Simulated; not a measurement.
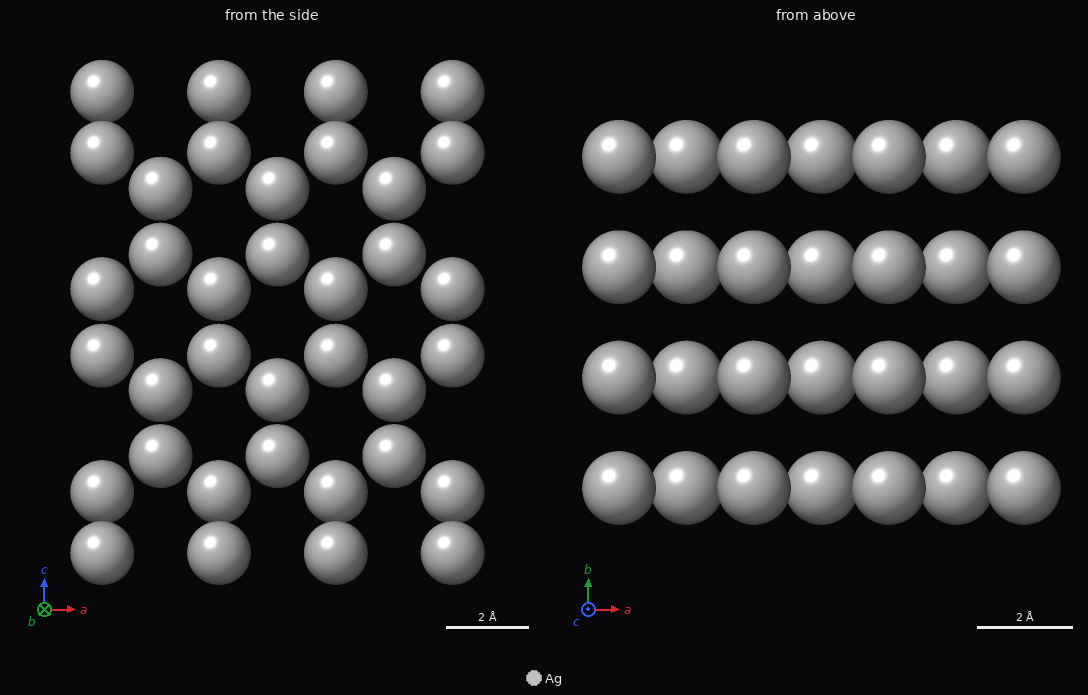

A spheres-only picture of a periodic slab, seen from the side and from above. The surface normal points up in side views; the vacuum is left out. 3×2 cells are drawn in the plane, with atoms at the edges repeated.

The cell holds 10 Ag. The slab was cut from bulk Ag (P6_3/mmc).

What is its extent along the surface normal?

About 11 Å from the lowest to the highest atom.

Write the layer sequence, upper face first.

Ten planes: Ag / Ag / Ag / Ag / Ag / Ag / Ag / Ag / Ag / Ag.

On which plane does the slab lie?

(1 0 0).

The calculation: unnamed code, DFT PBEsol, scalar-relativistic, plane waves, PAW, with a cutoff energy of 420 eV, a 12×8×1 k-point grid, Gaussian smearing of 0.1 eV, no spin polarisation.

What is the work function on either side?

4.09 eV on both faces.

The structure comes from a structure based on an entry of the Crystallography Open Database, from which, or from its relaxed cell, a slab was cut. The atoms were relaxed in a fixed cell with DFT PBEsol, scalar-relativistic, plane waves, PAW.

Cost: the PBEsol relaxation behind this (10 atoms in its input) took 4.7 min of wall time on 2 threads of Intel Xeon Platinum 8259CL (Skylake/Cascade Lake), with a peak memory of 1.4 GiB. The host was shared with other jobs. The program was a development build.
